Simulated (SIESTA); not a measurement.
## A series of single points on InF3

System: InF3 (8 atoms in the cell).
Method: Kohn-Sham DFT of a periodic cell, LDA, PseudoDojo 0.4 standard, converted to PSML, no spin polarisation (SIESTA 5.4.2).

The 7 runs differ only in the geometry, by an even scaling of the cell at fixed fractional positions. The structure derives from a Materials Project entry.

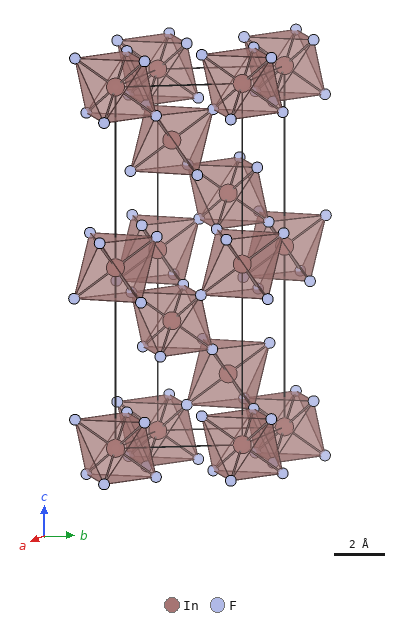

Figure 1. The structure of run 4 (polyhedral view of the cell 3 times as large as that of the calculation, set on its symmetry axes, seen slightly off an axis; polyhedra are completed across the faces of the cell). An atom can appear more than once, as a periodic image.

### Input of run 4
```
SystemName                      InF3
SystemLabel                     InF3
NumberOfSpecies                 2
NumberOfAtoms                   8
%block ChemicalSpeciesLabel
  1  49 In
  2   9 F
%endblock ChemicalSpeciesLabel

LatticeConstant                 1.0 Ang
%block LatticeVectors
     2.6021411829     1.5023469124     4.9075061345
    -2.6021411829     1.5023469124     4.9075061345
     0.0000000000    -3.0046938248     4.9075061345
%endblock LatticeVectors
AtomicCoordinatesFormat         Fractional
%block AtomicCoordinatesAndAtomicSpecies
     0.5000000000     0.5000000000     0.5000000000  1  In
     0.0000000000     0.0000000000     0.0000000000  1  In
     0.6042907800     0.8957092200     0.2500000000  2  F
     0.1042907800     0.7500000000     0.3957092200  2  F
     0.7500000000     0.3957092200     0.1042907800  2  F
     0.3957092200     0.1042907800     0.7500000000  2  F
     0.2500000000     0.6042907800     0.8957092200  2  F
     0.8957092200     0.2500000000     0.6042907800  2  F
%endblock AtomicCoordinatesAndAtomicSpecies

%block kgrid.MonkhorstPack
    4   0   0  0.0
    0   4   0  0.0
    0   0   4  0.0
%endblock kgrid.MonkhorstPack
XC.Functional                   LDA
XC.Authors                      PW92
PAO.BasisSize                   DZP
PAO.EnergyShift                 0.003 Ry
Mesh.Cutoff                     800 Ry
OccupationFunction              FD
ElectronicTemperature           0.05 eV
MaxSCFIterations                120
SCF.MustConverge                false
SCF.Mixer.Method                Pulay
SCF.Mixer.Weight                0.25
SCF.Mixer.History               8
SCF.DM.Tolerance                5.0e-05
SCF.H.Tolerance                 1.0e-03 eV
WriteForces                     true
Charge.Mulliken                 end
%block PAO.Basis
  In 4
  n=5 0 2
    6.941 0.000
  n=5 1 2
    9.500 0.000
  n=4 2 2
    4.114 0.000
  n=5 2 1
    9.500
%endblock PAO.Basis
```

Command:
```bash
siesta InF3.fdf > InF3.out 2>&1
```

Lattice vectors (Å) and fractional positions of run 4:
```
   2.602141    1.502347    4.907506
  -2.602141    1.502347    4.907506
   0.000000   -3.004694    4.907506
In  0.500000  0.500000  0.500000
In  0.000000  0.000000  0.000000
F   0.604291  0.895709  0.250000
F   0.104291  0.750000  0.395709
F   0.750000  0.395709  0.104291
F   0.395709  0.104291  0.750000
F   0.250000  0.604291  0.895709
F   0.895709  0.250000  0.604291
```

Run 3 differs from it as follows:
```diff
-     2.6021411829     1.5023469124     4.9075061345
-    -2.6021411829     1.5023469124     4.9075061345
-     0.0000000000    -3.0046938248     4.9075061345
+     2.5846766219     1.4922637434     4.8745688593
+    -2.5846766219     1.4922637434     4.8745688593
+     0.0000000000    -2.9845274868     4.8745688593
```

### Results, with one run withheld

| run | volume per atom (Å³) | free energy per atom, from the lowest run given (meV) | pressure (GPa) | gap on the mesh (eV) |
| --- | --- | --- | --- | --- |
| 1 | 13.525 | 8.82 | 5.83 | 4.33 |
| 2 | 13.813 | 1.06 | 2.88 | 4.18 |
| 3 | 14.101 | ? | ? | ? |
| 4 | 14.389 | 0.00 | −2.10 | 3.88 |
| 5 | 14.677 | 5.69 | −4.18 | 3.73 |
| 6 | 14.964 | 14.91 | −6.05 | 3.60 |
| 7 | 15.252 | 27.31 | −7.72 | 3.46 |

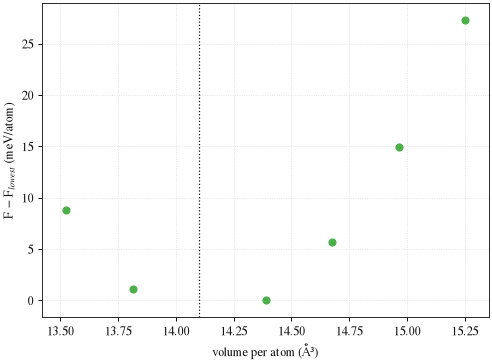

Figure 2. Free energy per atom of the runs given; the dotted line marks run 3.

Fit the runs given and predict run 3.

A cubic polynomial in V^(−2/3) (the Birch–Murnaghan form), fitted to the 6 runs given, misses them by at most 0.01 meV per atom. With x = V^(−2/3) − 0.16883 Å⁻², it reads F = 0.36502 − 1839.4 x + 4.0312e+05 x² + 7.0683e+05 x³ (meV per atom). At run 3 it gives −1.70 meV per atom, and the run itself gives −1.70. The slope of the fit gives a pressure −dF/dV of 0.25 GPa there, and the run prints 0.26 GPa. The fit has its minimum at 14.130 Å³ per atom, where V d²F/dV² gives 120 GPa. Cell shape and fractional positions are held, so this is the stiffness under even scaling; the relaxed bulk modulus wasn't computed. The gap on the mesh goes, without turning, from 4.33 eV in run 1 to 3.46 eV in run 7; run 3 has 4.02 eV. These are gaps of this functional on this mesh, which can miss the band edges; they aren't the measured gap.

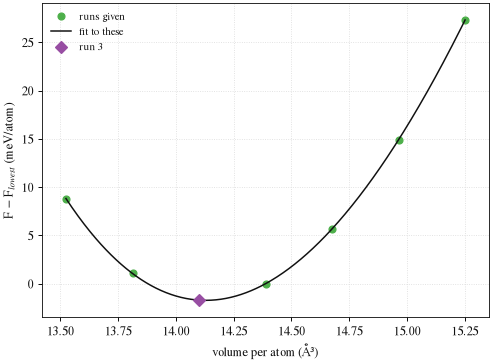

Figure 3. The fit and the withheld run.

### Some lines of the output (run 3)
```
[...]
outcell: Cell volume (Ang**3)        :    112.8078
stepf: Fermi-Dirac step function
siesta: Etot    =     -7617.338886
siesta: FreeEng =     -7617.338886
        iscf     Eharris(eV)        E_KS(eV)     FreeEng(eV)     dDmax    Ef(eV) dHmax(eV)
siesta: E_KS(eV) =            -7621.6830
siesta: E_KS - E_eggbox =     -7621.6830
siesta: Etot    =     -7621.682961
siesta: FreeEng =     -7621.682961
siesta:         Fermi =      -7.786052
siesta: Cell volume =        112.807834 Ang**3
    Orbital volume contribution        =           5.187056 eV
```

Notes: Points of doubt noted for this run: mulliken charges of long orbitals. With a small basis of atomic orbitals these values can differ much from converged plane-wave results.

Cost: 7 timed runs behind this (LDA single point; inputs of 8 atoms) needed 2.1 to 2.7 min of wall time each (median 2.4 min), on one thread of Arm Neoverse V2. The hosts were shared with other jobs, which can slow a run.
